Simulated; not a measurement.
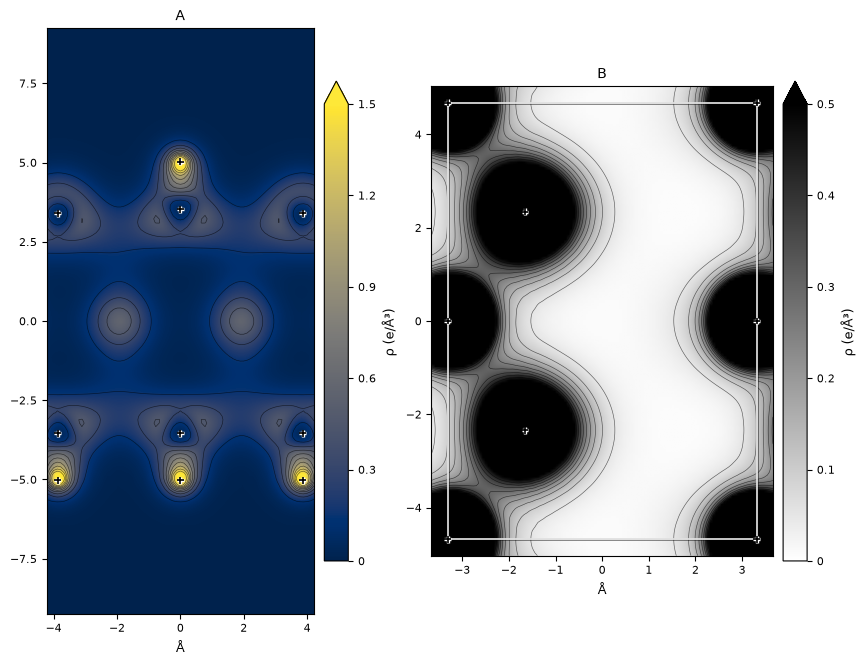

The valence charge density (pseudo) of 2 systems, each on a plane through atoms (crosses mark nuclei in the plane).

Level of theory: DFT PBE, scalar-relativistic, plane waves, PAW.

System 1: CdTe, the (011) plane of the conventional cell. Space group F-43m.

System 2: Si₂₄H₅ (slab), the (100) plane of the calculation cell, a cut from vacuum to vacuum. Relaxed with some atoms held in place (force components of up to 0.4 eV/Å remain on those); the program warned that a starting moment wasn't kept; spin-polarised, but the moments vanished.

```cif
data_structure
_symmetry_space_group_name_H-M 'P 1'
_symmetry_Int_Tables_number 1
_cell_length_a 7.7353
_cell_length_b 7.7353
_cell_length_c 27.5953
_cell_angle_alpha 90.000
_cell_angle_beta 90.000
_cell_angle_gamma 120.000
_cell_volume 1429.95
loop_
_atom_site_label
_atom_site_type_symbol
_atom_site_fract_x
_atom_site_fract_y
_atom_site_fract_z
_atom_site_occupancy
H1 H 0.66667 0.33333 0.30802 1
H2 H 0.66667 0.83333 0.30802 1
H3 H 0.16667 0.33333 0.30802 1
H4 H 0.16667 0.83333 0.30802 1
Si1 Si 0.66667 0.33333 0.36202 1
Si2 Si 0.66667 0.83333 0.36202 1
Si3 Si 0.16667 0.33333 0.36202 1
Si4 Si 0.16667 0.83333 0.36202 1
Si5 Si 0.50000 0.50000 0.39063 1
Si6 Si 0.50000 0.00000 0.39063 1
Si7 Si 0.00000 0.50000 0.39063 1
Si8 Si 0.00000 0.00000 0.39063 1
Si9 Si 0.00020 0.50010 0.47624 1
Si10 Si 0.00000 0.00000 0.47656 1
Si11 Si 0.49990 0.50010 0.47624 1
Si12 Si 0.49990 0.99980 0.47624 1
Si13 Si 0.83339 0.66678 0.50433 1
Si14 Si 0.83339 0.16661 0.50433 1
Si15 Si 0.33333 0.66667 0.50497 1
Si16 Si 0.33322 0.16661 0.50433 1
Si17 Si 0.33333 0.66667 0.59221 1
Si18 Si 0.33401 0.16700 0.59032 1
Si19 Si 0.83300 0.66599 0.59032 1
Si20 Si 0.83300 0.16700 0.59032 1
Si21 Si 0.16660 0.83340 0.61343 1
Si22 Si 0.16660 0.33321 0.61343 1
Si23 Si 0.66679 0.83340 0.61343 1
Si24 Si 0.66667 0.33333 0.61835 1
H5 H 0.66667 0.33333 0.67275 1
```

Which map belongs to which system?

Answer. Panel A is system 2, Si₂₄H₅: the plane holds H and Si. Si–H (1.49 Å): ρ at the midpoint is about 0.72 e/Å³. Panel B is system 1, CdTe: the plane holds Cd and Te. Cd–Te (2.87 Å): ρ is about 0.32 e/Å³ halfway.

Wall-clock times: PBE cell relaxation (2 atoms), 11 s on 2 threads of Intel Xeon 6975P-C (Granite Rapids); PBE relaxation (29 atoms), 9.2 min on 2 threads of Arm Neoverse V2. Launch command: `dft run input.yaml --threads 2 --pin off --max-ram 5120MiB --backend cpu --events-out ev --progress --plain --runs-dir out`. The times give a sense of scale, and aren't a controlled comparison. The hosts were shared, so the times are rough. The program was a development build.
